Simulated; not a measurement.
# VS₂: geometry relaxation (part 1 of 2)

System: VS₂ (slab, 6 atoms in the cell).
Method: DFT PBE+D3(BJ), scalar-relativistic, plane waves, PAW, no spin polarisation.

The structure derives from a Materials Project entry. The input holds or restrains some coordinates. Forces given for the steps count only the free coordinates.

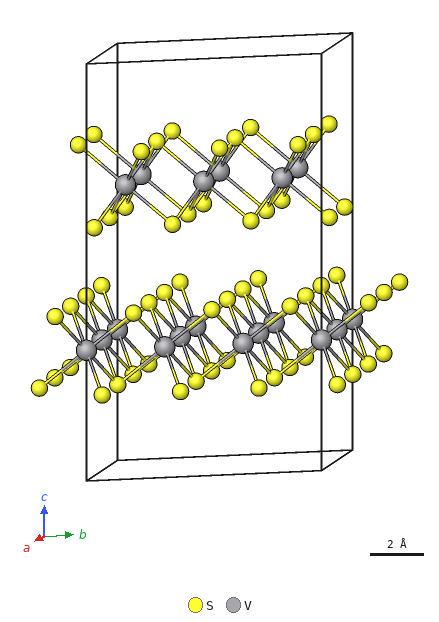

**Figure 1.** The input geometry (ball-and-stick view of the 2 × 3 repeat of the cell, with the vacuum cut short, seen slightly off an axis; bonded neighbours outside the cell are drawn too). An atom can appear more than once, as a periodic image. Near neighbours in the periodic cell (some may lie outside the picture): S has 3 V at 2.33 to 2.34 Å; V has 6 S at 2.33 to 2.34 Å.

## The input
```yaml
crystal:
  lattice:
    - [3.1403774816, 0.0, 0.0]
    - [-1.5701887408, 2.7196466765, 0.0]
    - [0.0, 0.0, 23.4064131521]
  atoms:
    - { symbol: S, position: [0.6666666667, 0.3333333333, 0.1922550017] }
    - { symbol: V, position: [0.0, 0.0, 0.2556933331] }
    - { symbol: S, position: [0.3333333333, 0.6666666667, 0.3181609229] }
    - { symbol: S, position: [0.5, 1.0, 0.4470539438] }
    - { symbol: V, position: [1.1666666667, 1.3333333333, 0.5095220187] }
    - { symbol: S, position: [0.8333333333, 0.6666666667, 0.572961947] }
basis:
  ecutwfc: 420
kpoints:
  mp_grid: { grid: [12, 12, 1] }
hamiltonian:
  xc: pbe
  dispersion: d3bj
scf:
  occupations: { method: gaussian, width: 0.1 }
output:
  forces: true
  eigenvalues: true
relax:
  adjacent_minimum: "off"
  f_tol: 0.003
  max_steps: 20
  constraints: [{ site: 0 }, { sites: [1, 2, 3, 4, 5], fix: xy }]
efield:
  axis: 3
  dipole_correction: true
  ramp_width: 0.04
```

Hardware: 1 thread of Intel Xeon (Sapphire Rapids), 64 GiB of memory available, shared host.

Command:
```bash
dft run input.yaml --threads 1 --pin off --max-ram 3072MiB --backend cpu --events-out ev --progress --plain --runs-dir out
```

## Output
```
Engine: dft, x86_64-unknown-linux-gnu
Pseudopotentials: kind: paw
Pseudopotential: S, paw, valence charge 6, recommended cutoff 420 eV (normal), S.paw
Pseudopotential: V, paw, valence charge 13, recommended cutoff 420 eV (normal), V.paw
Functional definition: PBE
  parameter kappa = 0.804
  parameter beta = 0.06672455060314922
  exchange = pbe_x(kappa = kappa, mu = beta*pi^2/3)
  correlation = pbe_c(beta = beta)
Crystal: 6 atoms, lattice volume = 199.908 Å³
Basis set: ecut = 420 eV, 3883 PW (Γ), exchange–correlation on 48×48×320 points (8 copies of the dense FFT grid, shifted against one another)
Bands: 31, of which v1, the nominal top of the filled ones, is band 25 counted from 1 (24 counted from 0)
Symmetry: 2 space group operations
Space group: Cm (ITA 8), of the structure as read, at distance tolerance 5.8e-5 Å
k-points: 43 of 144 (time reversal used)
Non-local potential: S, projectors of the file, l = 0: 2, l = 1: 2, l = 2: 2
Non-local potential: V, projectors of the file, l = 0: 3, l = 1: 2, l = 2: 3, l = 3: 1
PAW form: soft (Blöchl's): semilocal exchange-correlation on the pseudo side does not see the compensation charge
PAW one-centre angular grid: S, 110 points (default); XC on 64 Gauss nodes
PAW one-centre angular grid: V, 590 points (default); XC on 64 Gauss nodes
Initial density: superposition of atomic densities (neutral atoms: chi_scale 0, normalization atom), corrected by the library's trained network
Initial wavefunctions: pseudopotential atomic-orbital guess
Functional: x = pbe(κ = 0.804, μ = 0.2195149727645171), c = pbe(β = 0.06672455060314922)
SCF iter   1: F=—  HF=-9440.320759 eV  |F-HF|=—  |Δ(HF+E_count)|=         —  Δρ=3.37e-3  dr2=3.20e-2  ethr=1.77e-3  p=0.000 e·Å  D=5.04e-5 V/Å  ΔV_dip=-0.00 eV  dr2_dipole=1.44e-6  V_vac-E_F(+/−)=5.51/5.52 eV  ⟨swp⟩=8.0  Hψ=6476  notcnv=0
efield: sawtooth ramp at fractional position 0.8626 (placed from the atoms, in the widest stretch of the axis that holds none; the zero of the levels goes with the place), width 0.0400; the density the first Hamiltonian is built on has a dipole p = 0.000 e·Å; the dipole correction subtracts the counter field D = 5.04e-5 V/Å, which shifts the + side's vacuum level by -0.00 eV against the − side's; the planar-averaged density in the ramp window peaks in size at 6.8e-5 e/Å³
preconditioner: auto → LDOS  [metal: Δε(μ)=0.064 eV  Ē_g=6.701 eV  σ=0.100 eV  W_gap=0.35  n_scr=16 (ndim 8)  ℏωp=15.3 eV  f_vac=0.479  D(μ)=3.49/eV (n_scr^D=12)  β→1.0]
SCF iter   2: F=—  HF=-9440.324439 eV  |F-HF|=—  |Δ(HF+E_count)|=   3.68e-3  Δρ=2.54e-3  dr2=1.90e-2  ethr=6.40e-5  p=-0.000 e·Å  D=-2.35e-4 V/Å  ΔV_dip=0.01 eV  dr2_dipole=1.21e-5  V_vac-E_F(+/−)=5.58/5.57 eV  ⟨swp⟩=2.7  Hψ=3113  notcnv=0  defer=42
SCF iter   3: F=—  HF=-9440.321067 eV  |F-HF|=—  |Δ(HF+E_count)|=   3.37e-3  Δρ=8.48e-4  dr2=1.54e-3  ethr=3.81e-5  p=-0.000 e·Å  D=-9.95e-5 V/Å  ΔV_dip=0.00 eV  dr2_dipole=2.55e-6  V_vac-E_F(+/−)=5.53/5.53 eV  ⟨swp⟩=2.0  Hψ=2034  notcnv=0  defer=42
SCF iter   4: F=—  HF=-9440.320914 eV  |F-HF|=—  |Δ(HF+E_count)|=   1.53e-4  Δρ=1.16e-4  dr2=4.48e-5  ethr=3.07e-6  p=-0.000 e·Å  D=-9.49e-5 V/Å  ΔV_dip=0.00 eV  dr2_dipole=5.44e-8  V_vac-E_F(+/−)=5.53/5.52 eV  ⟨swp⟩=2.1  Hψ=1950  notcnv=0  defer=42
SCF iter   5: F=—  HF=-9440.320825 eV  |F-HF|=—  |Δ(HF+E_count)|=   8.89e-5  Δρ=3.41e-5  dr2=2.84e-6  ethr=8.96e-8  p=-0.000 e·Å  D=-9.77e-5 V/Å  ΔV_dip=0.00 eV  dr2_dipole=6.86e-10  V_vac-E_F(+/−)=5.53/5.52 eV  ⟨swp⟩=2.4  Hψ=2378  notcnv=0  defer=42
SCF iter   6: F=-9440.320826 eV  HF=-9440.320826 eV  |F-HF|=8.02e-8  |Δ(HF+E_count)|=   1.11e-6  Δρ=9.10e-6  dr2=2.19e-7  ethr=4.50e-10  p=-0.000 e·Å  D=-8.88e-5 V/Å  ΔV_dip=0.00 eV  dr2_dipole=1.34e-8  V_vac-E_F(+/−)=5.53/5.52 eV  ⟨swp⟩=9.6  Hψ=7329  notcnv=0
SCF 1 converged in 6 iterations: F = -9440.320826 eV  dr2 = 2.19e-7
  greatest PAW one-centre occupation: 1.000 electrons in one spin orbital (limit 2), on the V atom at site 1 (counted from 0), in its partial waves of l = 0
relax step   1: F+E_penalty+E_count = -9440.32082615 eV  Δ(F+E_penalty+E_count) = +0.000e0 eV  max|allowed force component| = 4.668e-2 eV/Å  Δτ_max = 0.0000 Å  (6 SCF iters, dr2 threshold 2.25e-7 eV, accepted)
Initial density: handed on by an earlier stage of this run
Initial wavefunctions: those handed on with the density
iter 1 solved again at ethr=1.35e-4 eV; its pass at ethr=3.10e-3 eV (dr2=6.74e-2 eV) is discarded
SCF iter   1: F=—  HF=-9440.331886 eV  |F-HF|=—  |Δ(HF+E_count)|=         —  Δρ=4.86e-3  dr2=5.95e-2  ethr=1.35e-4  p=-0.000 e·Å  D=-9.03e-5 V/Å  ΔV_dip=0.00 eV  dr2_dipole=1.06e-3  V_vac-E_F(+/−)=5.53/5.52 eV  ⟨swp⟩=2.0  Hψ=5146  notcnv=0  defer=43
efield: sawtooth ramp at fractional position 0.8626 (handed on by an earlier solve), width 0.0400; the density the first Hamiltonian is built on has a dipole p = -0.000 e·Å; the dipole correction subtracts the counter field D = -9.03e-5 V/Å, which shifts the + side's vacuum level by +0.00 eV against the − side's; the planar-averaged density in the ramp window peaks in size at 1.3e-6 e/Å³
preconditioner: auto → LDOS  [metal: Δε(μ)=0.044 eV  Ē_g=6.725 eV  σ=0.100 eV  W_gap=0.24  n_scr=16 (ndim 8)  ℏωp=15.3 eV  f_vac=0.476  D(μ)=3.50/eV (n_scr^D=12)  β→1.0]
SCF iter   2: F=—  HF=-9440.325946 eV  |F-HF|=—  |Δ(HF+E_count)|=   5.94e-3  Δρ=2.53e-3  dr2=2.76e-2  ethr=1.19e-4  p=-0.001 e·Å  D=-1.27e-3 V/Å  ΔV_dip=0.03 eV  dr2_dipole=1.92e-3  V_vac-E_F(+/−)=5.55/5.52 eV  ⟨swp⟩=2.0  Hψ=2474  notcnv=0  defer=43
SCF iter   3: F=—  HF=-9440.321778 eV  |F-HF|=—  |Δ(HF+E_count)|=   4.17e-3  Δρ=6.30e-4  dr2=2.02e-3  ethr=5.52e-5  p=0.000 e·Å  D=6.48e-5 V/Å  ΔV_dip=-0.00 eV  dr2_dipole=1.25e-4  V_vac-E_F(+/−)=5.52/5.52 eV  ⟨swp⟩=2.2  Hψ=2002  notcnv=0  defer=43
SCF iter   4: F=—  HF=-9440.321600 eV  |F-HF|=—  |Δ(HF+E_count)|=   1.78e-4  Δρ=1.87e-4  dr2=7.81e-5  ethr=4.04e-6  p=-0.000 e·Å  D=-1.48e-5 V/Å  ΔV_dip=0.00 eV  dr2_dipole=4.14e-6  V_vac-E_F(+/−)=5.52/5.52 eV  ⟨swp⟩=2.2  Hψ=1959  notcnv=0  defer=43
SCF iter   5: F=—  HF=-9440.321622 eV  |F-HF|=—  |Δ(HF+E_count)|=   2.16e-5  Δρ=3.07e-5  dr2=4.25e-6  ethr=1.56e-7  p=-0.000 e·Å  D=-7.09e-5 V/Å  ΔV_dip=0.00 eV  dr2_dipole=1.20e-6  V_vac-E_F(+/−)=5.52/5.52 eV  ⟨swp⟩=2.0  Hψ=2237  notcnv=0  defer=43
SCF iter   6: F=—  HF=-9440.321624 eV  |F-HF|=—  |Δ(HF+E_count)|=   1.99e-6  Δρ=1.49e-5  dr2=6.26e-7  ethr=8.50e-9  p=-0.000 e·Å  D=-6.53e-5 V/Å  ΔV_dip=0.00 eV  dr2_dipole=9.93e-8  V_vac-E_F(+/−)=5.52/5.52 eV  ⟨swp⟩=2.0  Hψ=2244  notcnv=0  defer=43
SCF iter   7: F=-9440.321624 eV  HF=-9440.321624 eV  |F-HF|=7.40e-8  |Δ(HF+E_count)|=   1.51e-7  Δρ=3.00e-6  dr2=1.44e-8  ethr=2.72e-10  p=-0.000 e·Å  D=-8.09e-5 V/Å  ΔV_dip=0.00 eV  dr2_dipole=6.15e-11  V_vac-E_F(+/−)=5.52/5.52 eV  ⟨swp⟩=12.2  Hψ=6462  notcnv=0
SCF 2 converged in 7 iterations: F = -9440.321624 eV  dr2 = 1.44e-8
relax step   2: F+E_penalty+E_count = -9440.32162404 eV  Δ(F+E_penalty+E_count) = -7.979e-4 eV  max|allowed force component| = 4.857e-2 eV/Å  Δτ_max = 0.0842 Å  (7 SCF iters, dr2 threshold 1.36e-7 eV, accepted)
SCF iter   1: F=—  HF=-9440.322875 eV  |F-HF|=—  |Δ(HF+E_count)|=         —  Δρ=1.48e-3  dr2=5.61e-3  ethr=1.13e-4  p=-0.000 e·Å  D=-8.03e-5 V/Å  ΔV_dip=0.00 eV  dr2_dipole=5.35e-4  V_vac-E_F(+/−)=5.52/5.52 eV  ⟨swp⟩=2.0  Hψ=2946  notcnv=0  defer=43
efield: sawtooth ramp at fractional position 0.8626 (handed on by an earlier solve), width 0.0400; the density the first Hamiltonian is built on has a dipole p = -0.000 e·Å; the dipole correction subtracts the counter field D = -8.03e-5 V/Å, which shifts the + side's vacuum level by +0.00 eV against the − side's; the planar-averaged density in the ramp window peaks in size at 1.8e-6 e/Å³
preconditioner: auto → LDOS  [metal: Δε(μ)=0.040 eV  Ē_g=6.718 eV  σ=0.100 eV  W_gap=0.22  n_scr=16 (ndim 8)  ℏωp=15.3 eV  f_vac=0.477  D(μ)=3.57/eV (n_scr^D=12)  β→1.0]
SCF iter   2: F=—  HF=-9440.322145 eV  |F-HF|=—  |Δ(HF+E_count)|=   7.30e-4  Δρ=7.01e-4  dr2=2.04e-3  ethr=1.12e-5  p=0.000 e·Å  D=4.11e-4 V/Å  ΔV_dip=-0.01 eV  dr2_dipole=2.29e-4  V_vac-E_F(+/−)=5.51/5.52 eV  ⟨swp⟩=2.1  Hψ=2609  notcnv=0  defer=43
SCF iter   3: F=—  HF=-9440.321803 eV  |F-HF|=—  |Δ(HF+E_count)|=   3.42e-4  Δρ=1.31e-4  dr2=1.06e-4  ethr=4.07e-6  p=0.000 e·Å  D=1.66e-5 V/Å  ΔV_dip=-0.00 eV  dr2_dipole=2.99e-6  V_vac-E_F(+/−)=5.52/5.52 eV  ⟨swp⟩=2.2  Hψ=2243  notcnv=0  defer=43
SCF iter   4: F=—  HF=-9440.321879 eV  |F-HF|=—  |Δ(HF+E_count)|=   7.62e-5  Δρ=4.46e-5  dr2=5.11e-6  ethr=2.13e-7  p=-0.000 e·Å  D=-3.70e-5 V/Å  ΔV_dip=0.00 eV  dr2_dipole=2.05e-7  V_vac-E_F(+/−)=5.52/5.52 eV  ⟨swp⟩=2.1  Hψ=1937  notcnv=0  defer=43
SCF iter   5: F=—  HF=-9440.321878 eV  |F-HF|=—  |Δ(HF+E_count)|=   6.28e-7  Δρ=6.54e-6  dr2=1.59e-7  ethr=1.02e-8  p=-0.000 e·Å  D=-5.80e-5 V/Å  ΔV_dip=0.00 eV  dr2_dipole=3.99e-9  V_vac-E_F(+/−)=5.52/5.52 eV  ⟨swp⟩=2.3  Hψ=2297  notcnv=0  defer=43
SCF iter   6: F=-9440.321878 eV  HF=-9440.321878 eV  |F-HF|=5.10e-8  |Δ(HF+E_count)|=   1.88e-7  Δρ=2.42e-6  dr2=1.09e-8  ethr=2.95e-10  p=-0.000 e·Å  D=-7.72e-5 V/Å  ΔV_dip=0.00 eV  dr2_dipole=4.64e-10  V_vac-E_F(+/−)=5.52/5.52 eV  ⟨swp⟩=11.1  Hψ=6075  notcnv=0
SCF 3 converged in 6 iterations: F = -9440.321878 eV  dr2 = 1.09e-8
relax step   3: F+E_penalty+E_count = -9440.32187839 eV  Δ(F+E_penalty+E_count) = -2.544e-4 eV  max|allowed force component| = 7.250e-3 eV/Å  Δτ_max = 0.0264 Å  (6 SCF iters, dr2 threshold 1.47e-7 eV, accepted)
SCF iter   1: F=—  HF=-9440.321807 eV  |F-HF|=—  |Δ(HF+E_count)|=         —  Δρ=1.01e-4  dr2=2.72e-5  ethr=4.78e-7  p=-0.000 e·Å  D=-7.72e-5 V/Å  ΔV_dip=0.00 eV  dr2_dipole=3.41e-6  V_vac-E_F(+/−)=5.52/5.52 eV  ⟨swp⟩=2.0  Hψ=2761  notcnv=0
efield: sawtooth ramp at fractional position 0.8626 (handed on by an earlier solve), width 0.0400; the density the first Hamiltonian is built on has a dipole p = -0.000 e·Å; the dipole correction subtracts the counter field D = -7.72e-5 V/Å, which shifts the + side's vacuum level by +0.00 eV against the − side's; the planar-averaged density in the ramp window peaks in size at 1.9e-6 e/Å³
preconditioner: auto → LDOS  [metal: Δε(μ)=0.042 eV  Ē_g=6.717 eV  σ=0.100 eV  W_gap=0.23  n_scr=16 (ndim 8)  ℏωp=15.3 eV  f_vac=0.477  D(μ)=3.55/eV (n_scr^D=12)  β→1.0]
SCF iter   2: F=—  HF=-9440.321968 eV  |F-HF|=—  |Δ(HF+E_count)|=   1.62e-4  Δρ=5.22e-5  dr2=1.11e-5  ethr=5.43e-8  p=-0.000 e·Å  D=-1.06e-4 V/Å  ΔV_dip=0.00 eV  dr2_dipole=7.37e-7  V_vac-E_F(+/−)=5.52/5.52 eV  ⟨swp⟩=2.3  Hψ=2686  notcnv=0
SCF iter   3: F=—  HF=-9440.321969 eV  |F-HF|=—  |Δ(HF+E_count)|=   7.62e-7  Δρ=1.10e-5  dr2=7.01e-7  ethr=2.21e-8  p=-0.000 e·Å  D=-8.52e-5 V/Å  ΔV_dip=0.00 eV  dr2_dipole=7.81e-8  V_vac-E_F(+/−)=5.52/5.52 eV  ⟨swp⟩=2.4  Hψ=2095  notcnv=0
SCF iter   4: F=—  HF=-9440.321883 eV  |F-HF|=—  |Δ(HF+E_count)|=   8.63e-5  Δρ=3.98e-6  dr2=3.30e-8  ethr=1.40e-9  p=-0.000 e·Å  D=-8.06e-5 V/Å  ΔV_dip=0.00 eV  dr2_dipole=1.87e-9  V_vac-E_F(+/−)=5.52/5.52 eV  ⟨swp⟩=2.3  Hψ=2168  notcnv=0
SCF iter   5: F=-9440.321883 eV  HF=-9440.321883 eV  |F-HF|=4.58e-9  |Δ(HF+E_count)|=   7.69e-9  Δρ=6.61e-7  dr2=2.26e-9  ethr=1.80e-11  p=-0.000 e·Å  D=-7.96e-5 V/Å  ΔV_dip=0.00 eV  dr2_dipole=6.19e-10  V_vac-E_F(+/−)=5.52/5.52 eV  ⟨swp⟩=8.3  Hψ=6015  notcnv=0
SCF 4 converged in 5 iterations: F = -9440.321883 eV  dr2 = 2.26e-9
relax step   4: F+E_penalty+E_count = -9440.32188256 eV  Δ(F+E_penalty+E_count) = -4.177e-6 eV  max|allowed force component| = 4.016e-3 eV/Å  Δτ_max = 0.0017 Å  (5 SCF iters, accepted)
```

The PBE+D3(BJ) relaxation behind this (6 atoms in its input) took 97 s of wall time on one thread of Intel Xeon Platinum 8488C (Sapphire Rapids). The machine was shared, and the program was a development build.
